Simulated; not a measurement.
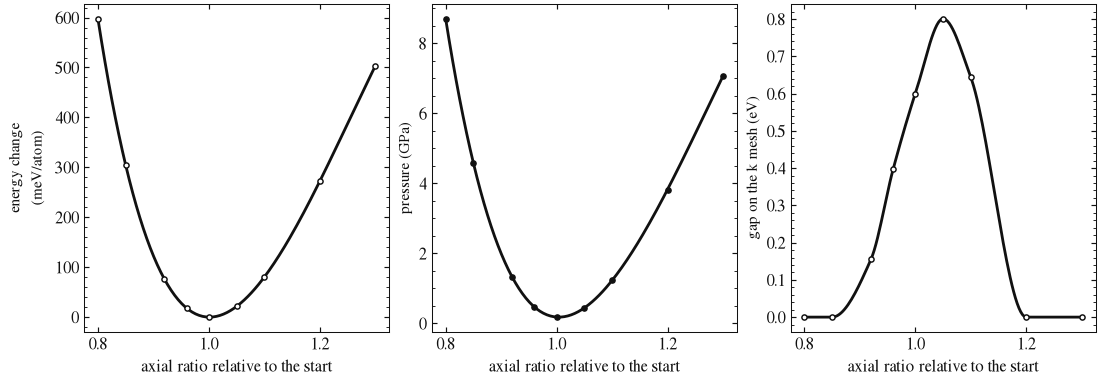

The picture above shows the energy change, pressure and gap on the k mesh against relative axial ratio for Si, space group P6_3/mmc (No. 194).

Structure:
```yaml
crystal:
  lattice:
    - [3.83132, 0.00000, 0.00000]
    - [-1.91566, 3.31802, 0.00000]
    - [0.00000, 0.00000, 6.33262]
  atoms:
    - { symbol: Si, position: [0.33333, 0.66667, 0.06301] }
    - { symbol: Si, position: [0.66667, 0.33333, 0.56301] }
    - { symbol: Si, position: [0.33333, 0.66667, 0.43699] }
    - { symbol: Si, position: [0.66667, 0.33333, 0.93699] }
```

Calculation: deformation of a crystal at fixed volume, lengths along the axis scaled against those across it, fractional coordinates fixed, by plane-wave density functional theory with PAW datasets, free energies less that of the undisturbed cell, pressure positive in compression; scalar-relativistic. Level: r2SCAN, no spin polarisation.

wave cutoff 500 eV; k mesh 12×12×6; occupations Gaussian; smearing width 0.05 eV; k shift (0, 0, 0) (mesh steps); start as given; path axial; axis direction (0, 0, 1) (Cartesian unit vector).

At which relative axial ratio is the energy change least?

The lowest computed point is at relative axial ratio 1.00 (0 meV/atom).

What does the pressure do across the range?

It goes from 8.704 GPa at relative axial ratio 0.80 to 7.066 GPa at 1.30, not monotonically, with a low of 0.183 GPa at 1.00.

Note: gap closes along the scan on a mesh chosen for the insulator; reference crystal is not relaxed; the atomic fractions, and in a volume scan the shape, are frozen while scaling, which makes layered, chain and framework solids too stiff.

Time and hardware: 9 of the runs behind this (r2SCAN single point; inputs of 4 atoms) took 11 to 15 s of wall time each (median 12 s), on one thread of Arm Neoverse V1. Launch command: `dft run input.yaml --threads 1 --pin off --max-ram 2560MiB --backend cpu --events-out ev --progress --plain --runs-dir out`. The hosts were shared with other jobs. The program was a development build.
